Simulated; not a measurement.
# TePt: what the electrons do

Space group R-3m; not relaxed (largest force 0.3 eV/Å); the calculation finds a residual pressure of about 5 GPa at this fixed cell.

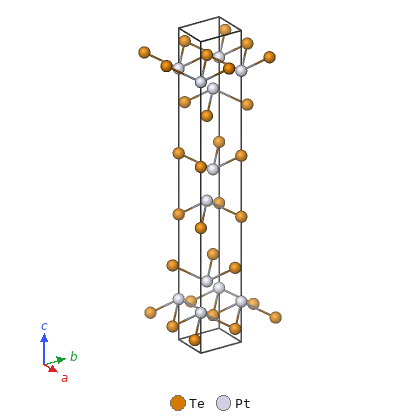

The conventional cell.

```
Te Pt
1.0
     3.96313    0.00000    0.00000
    -1.98157    3.43217    0.00000
     0.00000    0.00000   19.98310
Te Pt
6 6
Cartesian
  1.9816 1.1440 18.6109
  0.0000 0.0000 11.9499
  0.0000 2.2881 5.2889
  1.9816 1.1440 14.6942
  0.0000 0.0000 8.0332
  0.0000 2.2881 1.3722
  0.0000 0.0000 17.3919
  1.9816 1.1440 4.0700
  0.0000 2.2881 10.7309
  1.9816 1.1440 9.2522
  0.0000 2.2881 15.9131
  0.0000 0.0000 2.5912
```

Level of theory: DFT PBE, scalar-relativistic, plane waves, PAW.

Core electrons are frozen (PAW), so the maps are meaningful between the atoms, not at the nuclei.

### 1. Bonding charge

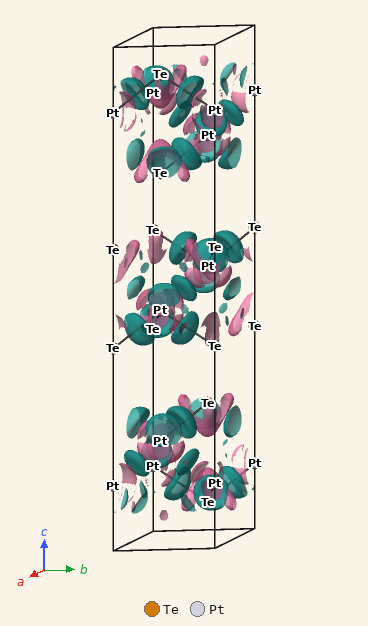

Density of the crystal less the sum of free-atom densities: teal surfaces at +0.04 and pink ones at −0.04 e/Å³, in the conventional cell seen slightly off an axis (the regions close to the nuclei are left out). Cores are masked to 0.9 Å (Te) and 0.9 Å (Pt).

Read the map: where is density gained and where lost?

Pt–Te (2.59 Å): Δρ is +0.1 e/Å³ at the midpoint, where it peaks: a build-up of bond charge.
Pt–Pt (2.72 Å): Δρ is +0.07 e/Å³ at the midpoint.
Over the whole cell, outside the masked cores, the largest gain, 0.1 e/Å³, lies 1.2 Å from a tellurium nucleus and 1.4 Å from a platinum one, and the largest loss lies at the edge of the masked core of Pt.
In all about 0.26 e an atom is rearranged against the free atoms.
Bader charges: Te +0.40 and Pt −0.40 e.

### 2. One group of states

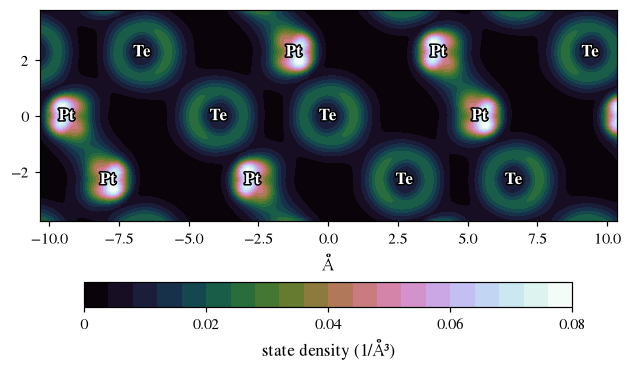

Density of the Kohn–Sham states from −0.25 to +0.25 eV about the Fermi level (the states at the Fermi level), scaled to one electron a cell: a map on the (110) plane of the conventional cell.

What is the character of these states?

Projected on a minimal set of atomic orbitals (Löwdin), they are Te 5p (65 %) and Pt 5d (30 %). In space (atomic cells sized by Bader volumes) the density divides as Te about 55 % and Pt about 45 %.

### 3. Moving an atom

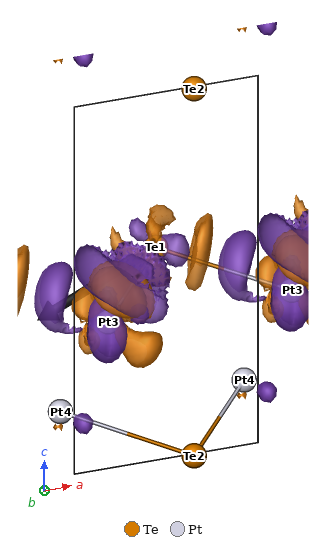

Te1 was moved by 0.05 Å roughly along [−2 1 −1] in the axes of the cell drawn (arrow, not to scale). Change of the density less the rigid motion of the neutral atom's own density: orange surfaces at +0.003 and purple ones at −0.003 e/Å³, in the cell of the calculation (origin moved) seen along the b axis.

Not relaxed before the move (largest force component 0.3 eV/Å).

How do the electrons respond beyond following the atom?

About 0.03 e is rearranged in the cell. Outside the cores the largest gain, 0.009 e/Å³, lies 1.1 Å from a platinum nucleus and 1.5 Å from a tellurium one, and the largest loss lies at the edge of the masked core of Te.

How much does the computed force on the atom change?

The force on it changes by 0.42 eV/Å along the move, against it: a stiffness of about 8.4 eV/Å² for this sublattice shift.

### 4. Change of volume

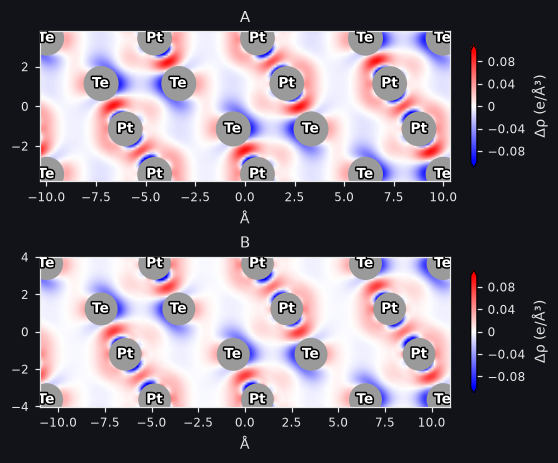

TePt: deformation density on the (110) plane of the conventional cell at two volumes, with the same fractional coordinates and one colour scale. Grey discs cover the cores.

How do the two volumes compare, and how does the bonding charge respond?

B is the larger cell: B has 120 % of the volume of A.
- From A to B, Pt–Te goes from 2.59 to 2.76 Å, and Δρ at its midpoint from +0.1 to +0.08 e/Å³.
- From A to B, Pt–Pt goes from 2.72 to 2.90 Å, and Δρ at its midpoint from +0.07 to +0.05 e/Å³.
- The pressure is 5 GPa in A and −11 GPa in B.
- Bader charges in A: Te +0.40 and Pt −0.40 e; in B: Te +0.30 and Pt −0.30 e.
- The rearranged charge is 0.26 e an atom in A and 0.26 e in B.
- The scaled cell isn't relaxed: forces reach 1.3 eV/Å.

### 5. Putting it together

The two pressures give a mean stiffness −ΔP/Δln V of about 89 GPa over this range, with the atoms held at their fractional positions.

Timing: 4 timed runs behind this (inputs of 4 atoms) needed 46 s to 2.5 min of wall time each, on 2 threads of Arm Neoverse N1. Launch command: `dft run input.yaml --threads 2 --pin off --max-ram 4096MiB --backend cpu --events-out ev --progress --plain --runs-dir out`. The hosts were shared, so the times are rough. The program was a development build.
